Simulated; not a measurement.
System: Pt, space group Im-3m (No. 229).

Structure:
```xyz
8
Lattice="3.1209 3.1209 3.1209 -3.1209 3.1209 -3.1209 -3.1209 -3.1209 3.1209" Properties=species:S:1:pos:R:3 pbc="T T T"
Pt   -3.1209    0.0000    0.0000
Pt   -1.5605    1.5605   -1.5605
Pt   -1.5605   -1.5605    1.5605
Pt    0.0000    0.0000    0.0000
Pt   -1.5605    1.5605    1.5605
Pt    0.0000    3.1209    0.0000
Pt    0.0000    0.0000    3.1209
Pt    1.5605    1.5605    1.5605
```

Calculation: one atom of a crystal moved along a line, all else fixed, by plane-wave density functional theory with PAW datasets, free energies less that of the undisturbed cell; scalar-relativistic. Level: PBEsol, no spin polarisation.

- wave cutoff: 420 eV
- k mesh: 14×14×14
- occupations: Gaussian
- smearing width: 0.15 eV
- k shift: (0, 0, 0) (mesh steps)
- start: relaxed
- moved atom: 1
- direction: (0.5774, 0.5774, −0.5774) (Cartesian unit vector)

Predict the energy change against displacement. The displacement takes the values −0.60, −0.36, 0.00, 0.48 Å.

The energy rises on both sides of the starting structure, which is therefore the lowest of these points. The energy change is 3.03 eV/cell at displacement −0.60 Å and 1.67 eV/cell at 0.48 Å; the lowest computed point is at displacement 0.00 Å (0.00 eV/cell), and no other minimum shows.

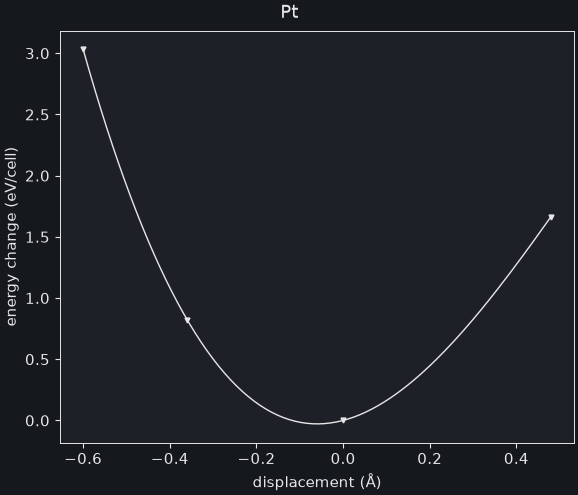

Timing: 4 of the runs behind this (PBEsol single point; inputs of 8 atoms) took 70 s to 5.9 min of wall time each, on one thread of Arm Neoverse V1. Launch command: `dft run input.yaml --threads 1 --pin off --max-ram 2560MiB --backend cpu --events-out ev --progress --plain --runs-dir out`. The hosts were shared, and the program was a development build.
